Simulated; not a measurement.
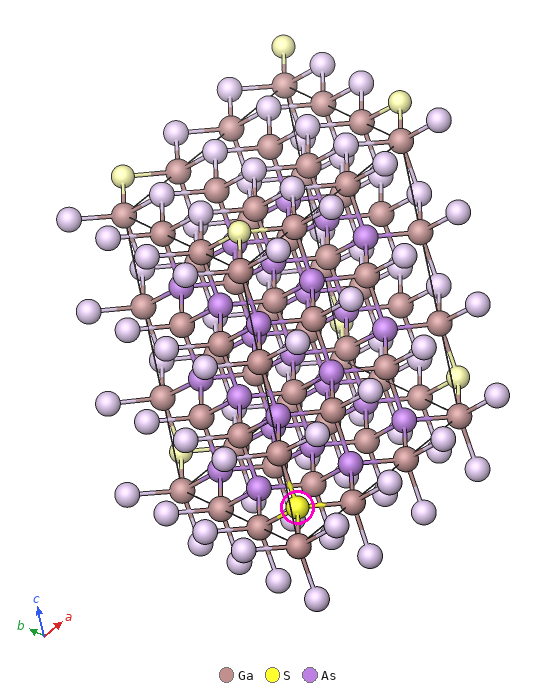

Shown here is a ball-and-stick view of the crystal, taken slightly off an axis. The simulation cell is outlined; an atom on or near a face, edge or corner is repeated at each equivalent position. Atoms of adjacent cells appear where they bond to atoms in the box, in fainter colours.

Contacts drawn as bonds: As–Ga up to 3.08 Å, Ga–S up to 2.95 Å (cut-off distances).

The composition is Ga27As26S.

Give the coordination environment of As.

Four Ga in a tetrahedral arrangement.

Identify the circled atom and its coordination.

It is the only sulfur atom in the cell, bonded to four Ga in a tetrahedral arrangement.

Describe the bonded network.

The bonds build a three-dimensional framework.

What coordination do the elements have?

Going by the bonds shown, the numbers of neighbours are Ga 4.

Its origin is a structure as deposited in the Crystallography Open Database, repeated into a supercell with a point defect put in. The atoms were relaxed in a fixed cell with DFT, PBE, plane-wave PAW, scalar-relativistic, frozen cores.

Cost: the run behind this (54 atoms in its input) needed 77 s on 4 threads of AMD EPYC 9R45 (Zen 5), with a peak memory of 5.5 GiB. The command was `dft run input.yaml --threads 4 --pin off --max-ram 8192MiB --backend cpu --events-out ev --progress --plain --runs-dir out`. The host was shared with other jobs. The program was a development build.
